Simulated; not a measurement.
**SiNi$_{2}$: density, localisation and related maps**

The calculation's input:

```
crystal:
  lattice:
    - [4.100571473, 0.0, 0.0]
    - [-2.0502857365, 3.5511990656, 0.0]
    - [0.0, 0.0, 4.7399737896]
  atoms:
    - { symbol: Si, position: [0.3333333333, 0.6666666667, 0.75] }
    - { symbol: Si, position: [0.6666666667, 0.3333333333, 0.25] }
    - { symbol: Ni, position: [0.0, 0.0, 0.0] }
    - { symbol: Ni, position: [0.0, 0.0, 0.5] }
    - { symbol: Ni, position: [0.3333333333, 0.6666666667, 0.25] }
    - { symbol: Ni, position: [0.6666666667, 0.3333333333, 0.75] }
basis:
  ecutwfc: 420
kpoints:
  mp_grid: { grid: [12, 12, 8] }
hamiltonian:
  xc: pbesol
scf:
  occupations: { method: gaussian, width: 0.1 }
output:
  forces: true
  stress: true
  eigenvalues: true
  write_density: true
  write_potential: true
  elf: true
  volumetric_format: npy
relax:
  adjacent_minimum: "off"
  f_tol: 0.008
  max_steps: 40
  cell: { stress_tol: 0.015, fix: [a, b, gamma] }
```

Launched as:

```sh
dft run input.yaml --threads 1 --pin off --max-ram 2560MiB --backend cpu --events-out ev --progress --plain --runs-dir out
```

Below, planes, directions and counts refer to the conventional cell (a = 4.10 Å, b = 4.10 Å, c = 4.77 Å, α = 90.00°, β = 90.00°, γ = 120.00°).

The fields are those of the run's last geometry, not of the input's.

Space group P6₃/mmc; changed on purpose from its base cell (biaxial strain in the a-b plane, c and atoms relaxed: +6.0 %); computed pressure about −16 GPa in this cell; computed without spin polarisation.

Computed with DFT PBEsol, scalar-relativistic, plane waves, PAW.

Core electrons are frozen (PAW), and the valence fields are smoothed inside the atomic spheres.

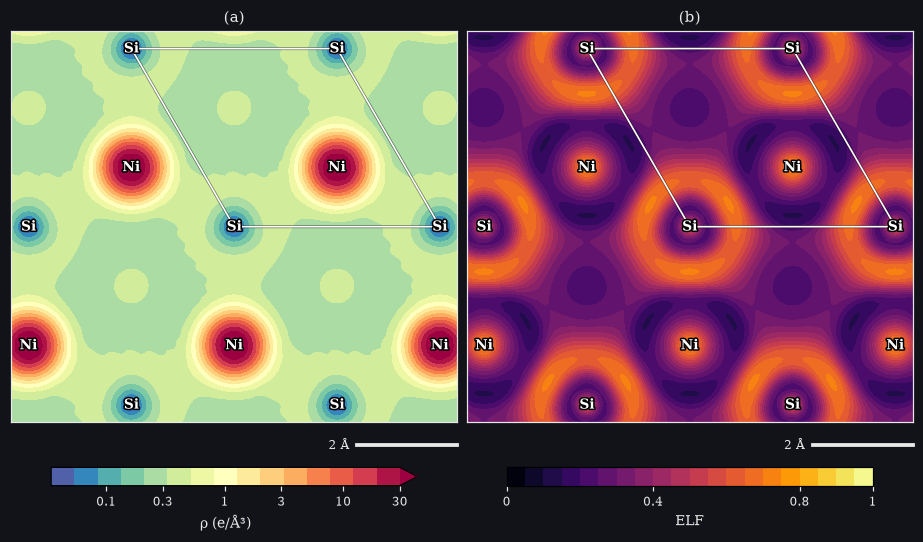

Figure 1. (a) valence charge density (pseudo); (b) electron localisation function on the (001) plane of the conventional cell.

> What does the map show?

The section cuts through Si and Ni sites.
Si–Ni (2.37 Å): ρ is about 0.43 e/Å³ halfway; the ELF peaks at about 0.70 in the valence shell of Si, 0.9 Å from its nucleus, and is about 0.50 at the midpoint.
Between the atoms the lowest density in this plane is 0.24 e/Å³.
The features right at Ni lie inside the PAW spheres, where the map follows smoothed inner orbitals and isn't to be read closely.

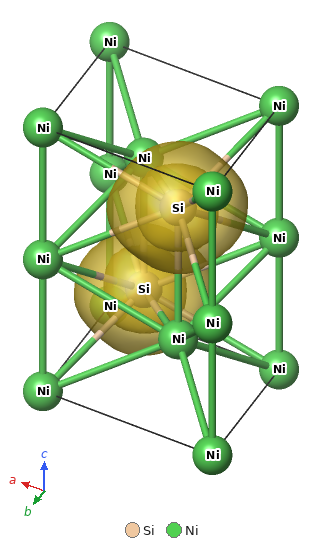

Figure 2. Isosurface of the ELF at 0.55 (yellow), seen at an oblique angle. Core shells and regions of very low density are left out. Sticks mark near contacts.

> Describe the localisation domains.

At this value the surface marks out two regions wrapped around Si (the valence shell of each), counted in one cell of 6 atoms. Any copies at cell faces, edges or corners count once.


 Ni–Ni (2.39 Å): the ELF is about 0.25 at the midpoint; no shared electron pair shows on this line.

> Does the calculation give a band gap?

It has no gap at the Fermi level at this level of theory.

Time and hardware: the PBEsol cell relaxation behind this (6 atoms in its input) took 1.7 min of wall time on one thread of Arm Neoverse V2, with a peak memory of 0.51 GiB. The host was shared with other jobs. The program was a development build.
